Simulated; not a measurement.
ZrS$_{2}$

```
Zr S
1.0
     5.44500    3.14367    0.00000
     1.81500   -3.14367    0.00000
    -1.36125   -0.78592  -11.70000
Zr S
4 8
Direct
  0.93750 0.50000 0.25000
  0.43750 0.00000 0.25000
  0.56250 0.00000 0.75000
  0.06250 0.50000 0.75000
  0.57302 0.50000 0.12540
  0.07302 0.00000 0.12540
  0.69802 0.50000 0.62540
  0.19802 0.00000 0.62540
  0.92698 0.00000 0.87460
  0.42698 0.50000 0.87460
  0.80198 0.00000 0.37460
  0.30198 0.50000 0.37460
```

Space group C2/m; computed pressure about 3 GPa in this cell.

The calculation used DFT PBE, scalar-relativistic, plane waves, PAW.

Q: Predict the valence pseudo-density and electron localisation function between the atoms.

A: Zr–S (2.55 Å): the density is about 0.44 e/Å³ at the midpoint; the ELF peaks at about 0.85 in the valence shell of S, 0.8 Å from its nucleus, and is about 0.40 at the midpoint.

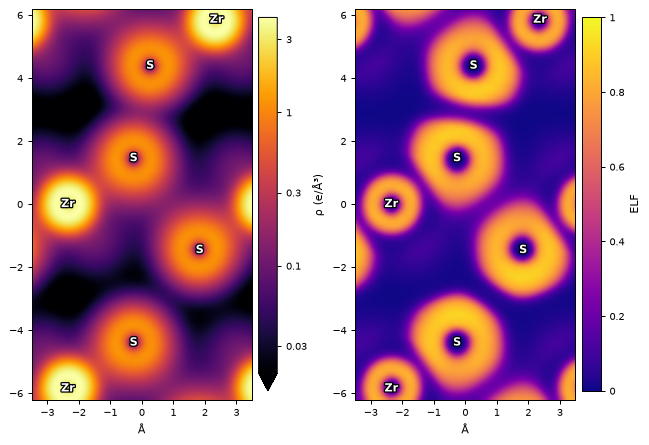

Computed valence pseudo-density and electron localisation function on the (010) plane of the conventional cell, in this order. 

Run time: the PBE single point behind this (6 atoms in its input) took 36 s (wall time) on 2 threads of Intel Xeon at 2.5 GHz (Skylake/Cascade Lake), with a peak memory of 0.53 GiB. The host was shared, so the time is rough. The program was a development build.
